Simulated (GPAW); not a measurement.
# K (Fm-3m) in GPAW: single point with PBE

Aim: the single point of K with PBE.

Program: GPAW 26.7.0. These are calculated values, not measurements. Logs are shortened: lines on timing, memory, paths and dates and some standing lists are left out, and cuts for length are marked. The log counts tension as positive stress, the text compression.

### Step 1. The crystal as given

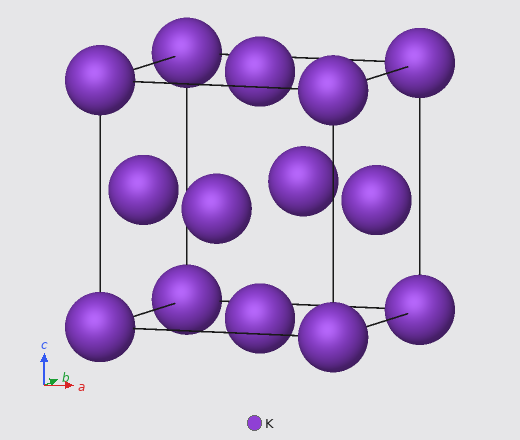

The structure, seen slightly off an axis (potassium purple).

This isn't the form of K at room conditions, which is bcc.

### Step 2. Single point, PBE

File run.py:

```python
from ase.io import read
from gpaw import PW
from gpaw.dft import DFT

atoms = read('K.xyz')

dft = DFT(atoms,
          mode=PW(600),
          xc='PBE',
          kpts={'size': (7, 7, 7), 'gamma': True},
          occupations={'name': 'fermi-dirac', 'width': 0.05},
          nbands=11,
          convergence={'density': 1e-05, 'energy': 1e-05},
          maxiter=150,
          txt='gpaw.txt')
print(f'Energy: {dft.calculate_energy():.6f} eV')
print('Forces (eV/A):')
print(dft.calculate_forces().round(4))
print('Stress (eV/A^3):', dft.calculate_stress().round(6))
dft.write_gpw_file('gs.gpw')
```

File K.xyz:

```xyz
1
Lattice="0.0000000000 3.3918728180 3.3918728180 3.3918728180 0.0000000000 3.3918728180 3.3918728180 3.3918728180 0.0000000000" Properties=species:S:1:pos:R:3 pbc="T T T"
K      0.0000000000      0.0000000000      0.0000000000
```

Potentials or basis: GPAW PAW data sets (gpaw-data 1.2.1), pw.

Launch:

```bash
> OMP_NUM_THREADS=1 python run.py
```

gpaw.txt:

```text
Diagonalizing LCAO Hamiltonian
Converting LCAO to pw mode

       K

Atoms  # Å, Bohr magnetons
|   | symbol |        x |        y |        z |    initial magnetic moments |
|---|--------|----------|----------|----------|-----------------------------|
| 0 |      K | 0.000000 | 0.000000 | 0.000000 | ( 0.0000,  0.0000,  0.0000) |

Unit cell  # Å
| periodic |        x |        y |        z |  lengths |    angles |
|----------|----------|----------|----------|----------|-----------|
|      yes | 0.000000 | 3.391873 | 3.391873 | 4.796833 | 60.000000 |
|      yes | 3.391873 | 0.000000 | 3.391873 | 4.796833 | 60.000000 |
|      yes | 3.391873 | 3.391873 | 0.000000 | 4.796833 | 60.000000 |

Number of symmetries: 48
Symmetry operations  # r_c * U_cc + t_c -> r_c
|    | kind |            matrix            |
|----|------|------------------------------|
|  0 |  σ   |  1, 0, 0,  1, 0,-1,  1,-1, 0 |
|  1 |  C2  |  1, 0, 0,  1,-1, 0,  1, 0,-1 |
|  2 |  E   |  1, 0, 0,  0, 1, 0,  0, 0, 1 |
|  3 |  σ   |  1, 0, 0,  0, 0, 1,  0, 1, 0 |
|  4 |  C4  |  1, 0,-1,  1, 0, 0,  1,-1, 0 |
|  5 |  S6  |  1, 0,-1,  1,-1, 0,  1, 0, 0 |
|  6 |  σ   |  1, 0,-1,  0, 1,-1,  0, 0,-1 |
|  7 |  C3  |  1, 0,-1,  0, 0,-1,  0, 1,-1 |
|  8 |  S6  |  1,-1, 0,  1, 0, 0,  1, 0,-1 |
|  9 |  C4  |  1,-1, 0,  1, 0,-1,  1, 0, 0 |
| 10 |  C3  |  1,-1, 0,  0,-1, 1,  0,-1, 0 |
| 11 |  σ   |  1,-1, 0,  0,-1, 0,  0,-1, 1 |
| 12 |  σ   |  0, 1, 0,  1, 0, 0,  0, 0, 1 |
| 13 |  C4  |  0, 1, 0,  0, 1,-1, -1, 1, 0 |
| 14 |  C3  |  0, 1, 0,  0, 0, 1,  1, 0, 0 |
| 15 |  S6  |  0, 1, 0, -1, 1, 0,  0, 1,-1 |
| 16 |  C2  |  0, 1,-1,  1, 0,-1,  0, 0,-1 |
| 17 |  σ   |  0, 1,-1,  0, 1, 0, -1, 1, 0 |
| 18 |  S4  |  0, 1,-1,  0, 0,-1,  1, 0,-1 |
| 19 |  C4  |  0, 1,-1, -1, 1, 0,  0, 1, 0 |
| 20 |  C3  |  0, 0, 1,  1, 0, 0,  0, 1, 0 |
| 21 |  σ   |  0, 0, 1,  0, 1, 0,  1, 0, 0 |
| 22 |  S6  |  0, 0, 1,  0,-1, 1, -1, 0, 1 |
| 23 |  C4  |  0, 0, 1, -1, 0, 1,  0,-1, 1 |
| 24 |  S4  |  0, 0,-1,  1, 0,-1,  0, 1,-1 |
| 25 |  C3  |  0, 0,-1,  0, 1,-1,  1, 0,-1 |
| 26 |  C2  |  0, 0,-1,  0,-1, 0, -1, 0, 0 |
| 27 |  S6  |  0, 0,-1, -1, 0, 0,  0,-1, 0 |
| 28 |  S4  |  0,-1, 1,  1,-1, 0,  0,-1, 0 |
| 29 |  C4  |  0,-1, 1,  0, 0, 1, -1, 0, 1 |
| 30 |  C2  |  0,-1, 1,  0,-1, 0,  1,-1, 0 |
| 31 |  σ   |  0,-1, 1, -1, 0, 1,  0, 0, 1 |
| 32 |  C3  |  0,-1, 0,  1,-1, 0,  0,-1, 1 |
| 33 |  S6  |  0,-1, 0,  0, 0,-1, -1, 0, 0 |
| 34 |  S4  |  0,-1, 0,  0,-1, 1,  1,-1, 0 |
| 35 |  C2  |  0,-1, 0, -1, 0, 0,  0, 0,-1 |
| 36 |  C2  | -1, 1, 0,  0, 1, 0,  0, 1,-1 |
| 37 |  S6  | -1, 1, 0,  0, 1,-1,  0, 1, 0 |
| 38 |  S4  | -1, 1, 0, -1, 0, 1, -1, 0, 0 |
| 39 |  C3  | -1, 1, 0, -1, 0, 0, -1, 0, 1 |
| 40 |  S6  | -1, 0, 1,  0, 0, 1,  0,-1, 1 |
| 41 |  C2  | -1, 0, 1,  0,-1, 1,  0, 0, 1 |
| 42 |  C3  | -1, 0, 1, -1, 1, 0, -1, 0, 0 |
| 43 |  S4  | -1, 0, 1, -1, 0, 0, -1, 1, 0 |
| 44 |  C2  | -1, 0, 0,  0, 0,-1,  0,-1, 0 |
| 45 |  i   | -1, 0, 0,  0,-1, 0,  0, 0,-1 |
| 46 |  σ   | -1, 0, 0, -1, 1, 0, -1, 0, 1 |
| 47 |  C2  | -1, 0, 0, -1, 0, 1, -1, 1, 0 |

BZ-sampling:
  Number of BZ points: 343
  Number of IBZ points: 20

  Monkhorst-Pack size: [7, 7, 7]
  Monkhorst-Pack shift: [0, 0, 0]

K-points  # in reciprocal-cell coordinates
|     |                                coordinates |     weight |
|-----|--------------------------------------------|------------|
|   0 | (  0.00000000,   0.00000000,   0.00000000) | 0.00291545 |
|   1 | (  0.14285714,   0.14285714,   0.00000000) | 0.01749271 |
|   2 | (  0.14285714,   0.14285714,   0.14285714) | 0.02332362 |
|   3 | (  0.28571429,   0.14285714,   0.14285714) | 0.03498542 |
|   4 | (  0.28571429,   0.28571429,   0.00000000) | 0.01749271 |
|   5 | (  0.28571429,   0.28571429,   0.14285714) | 0.06997085 |
|   6 | (  0.28571429,   0.28571429,   0.28571429) | 0.02332362 |
|   7 | (  0.42857143,  -0.28571429,  -0.28571429) | 0.03498542 |
|   8 | (  0.42857143,   0.28571429,  -0.42857143) | 0.13994169 |
|   9 | (  0.42857143,   0.28571429,  -0.28571429) | 0.06997085 |
| ... |                                            |            |
|  19 | (  0.42857143,   0.42857143,   0.42857143) | 0.02332362 |

Plane wave coefficients: 2643
Cutoff: 600.0 eV

Spin-components: 1 (collinear spins)
Bands:           11
Projectors:      5
Spin-degeneracy: 2
Datatype:        complex128

Density:
  Valence electrons: 9.0
  Components: 1
  Grid points: [28 28 28]
  Charge: 0.0  # |e|

Potential:
  Grid points: [28 28 28]

species:
  K:
    name:    Potassium
    Z:       19.0
    valence: 9
    core:    10
    charge:  0.0  # [|e|]
    compensation charges:
      type: gauss
      rc: 0.35  # [Å]
      lmax: 2
    cutoffs:
      filter: 1.91  # [Å]
      core: 1.27  # [Å]
    projectors
    | kind |    occ | energy [eV] | rcut [Å] |
    |------|--------|-------------|----------|
    |   3s |  2.000 |     -35.338 |    1.122 |
    |   4s |  1.000 |      -2.319 |    1.122 |
    |   3p |  6.000 |     -18.813 |    1.106 |
    |    p |        |       8.398 |    1.106 |
    |    d |        |       0.000 |    0.937 |

    Using partial waves for K as LCAO basis

Reference energy: -16382.253218  # eV

eigensolver:
  PPCG
  Converge bands: occupied
  niter=2

density mixing:
  MSR1-Mixer
  Pratt-step length: 0.05
  Maximum mixing coefficient: 0.75
  Old densities: 10
  SVD Regularization: 0.005
  Good broyden scale: 1.0
  Trust region scale: 1.0
  Backstep threshold: 4.0
  History deletion threshold: 6.0
  Fourier metric: weight=20.0, sigma=0.015

occupation numbers:
  Fermi-Dirac:
    width: 0.0500  # eV

poisson solver:
  ecut: 4800.0  # eV

xc functional:
[... 9 lines left out ...]
|iter     | |      energy | eigst |  dens |
|---------|-|-------------|-------|-------|
|iter:   1| |   -1.453925 | +0.05 |       |
|iter:   2| |   -1.420178 | -2.07 | -1.26 |
|iter:   3| |   -1.232808 | -1.43 | -1.30 |
|iter:   4| |   -1.228787 | -2.39 | -1.76 |
|iter:   5| |   -1.229423 | -4.21 | -2.06 |
|iter:   6| |   -1.229422 | -6.00 | -3.46 |
|iter:   7| |   -1.229423c| -7.56c| -3.81 |
|iter:   8| |   -1.229423c| -7.78c| -4.92 |
|iter:   9| |   -1.229423c| -8.96c| -5.63c|
SCF steps: 9
Energy contributions relative to reference atoms: (reference = -16382.253218)

Energy contributions:
  Kinetic:          -3.463015
  Coulomb:           3.914504
  Zero:             -0.653151
  External:          0.000000
  Xc:               -1.026365
  Entropy:          -0.002791
  Spinorbit:         0.000000
  ----------------------------
  Free energy:      -1.230818
  Extrapolated:     -1.229423

Forces  # eV/Ang
|       x |       y |       z |
|---------|---------|---------|
| 0.00000 | 0.00000 | 0.00000 |  # K    0

Stress tensor  # eV/Ang^3
|        x |        y |        z |
|----------|----------|----------|
| 0.001236 | 0.000000 | 0.000000 |
| 0.000000 | 0.001236 | 0.000000 |
| 0.000000 | 0.000000 | 0.001236 |

Writing to gs.gpw (mode='')

  __  _  _
 | _ |_)|_||  |
 |__||  | ||/\| - 26.7.0

Input parameters:
  mode=PW(ecut=600.0),
  convergence={'density': 1e-05, 'energy': 1e-05},
  kpts=MonkhorstPack(size=(7, 7, 7), gamma=True),
  maxiter=150,
  nbands=11,
  occupations=Occupations(name='fermi-dirac', width=0.05),
  xc=XC(name='PBE')
# Writing to gs.gpw (mode='')
```

Wall time 9.1 s (1 thread of Arm Neoverse V2, shared host); peak memory 0.16 GiB.

Results:

| Quantity | Value |
| --- | --- |
| Free energy | -1.2308 eV |
| Pressure | -0.2 GPa |
| Band gap on the k mesh | none (metal or under the smearing width) |

Levels at points of the mesh, in eV from the Fermi level:
| k point | band 3 | band 4 | band 5 | band 6 | band 7 |
| --- | --- | --- | --- | --- | --- |
| (0.00, 0.00, 0.00) | -15.70 | -15.70 | -2.14 | 4.06 | 4.06 |
